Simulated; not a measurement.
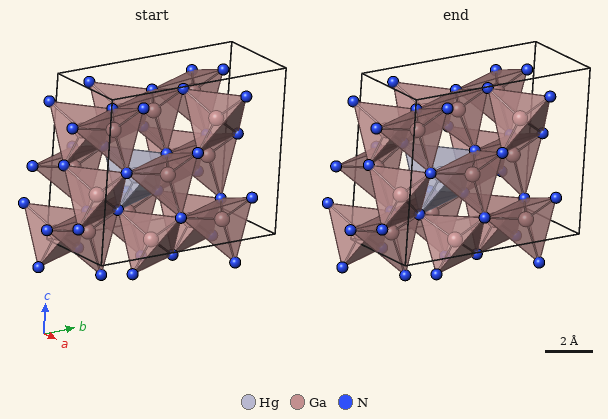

The structure of a defect cell of composition Ga17HgN18 before (left) and after (right) a relaxation, at one scale.

Style: polyhedral. Shown: the cell of the calculation (origin shifted), slightly off an axis.

Level of theory: DFT PBE, scalar-relativistic, plane waves, PAW. (plane-wave cutoff 420 eV; k-point mesh 2 × 2 × 2; occupations gaussian; smearing width 0.02 eV; mesh shifted by (0.5, 0.5, 0.5); collinear spin; atoms relaxed in a fixed cell; force threshold 0.03 eV/Å; at most 40 steps)

Summarise the run.

Answer. The largest move is that of an N atom, 0.28 Å along [1 1 1]. Largest moves by element: N 0.28 Å, Hg 0.07 Å, Ga 0.05 Å. The cell doesn't change. Some distances before and after: Hg–N 1.967 → 2.229 Å, Hg–N 1.975 → 2.186 Å, Ga–N 1.975 → 1.925 Å, Ga–N 1.975 → 1.957 Å. Among the angles between lasting bonds that change: Hg–N–Ga 109.8° → 101.8°, N–Ga–N 109.8° → 102.8°, N–Ga–N 109.2° → 102.3°. Over 4 geometry steps the energy falls by 2.168 eV per cell of the calculation. The largest force component goes from 5.1 to 0.0093 eV/Å. Cost: 58 s on 8 threads of Arm Neoverse V2, on a shared host, peak memory 1.9 GiB.

Limits of the set-up: the k-point mesh may be coarse for a cell with partly filled bands; the periodic images lie only 7.7 Å apart, so the values are limited by the cell's size.
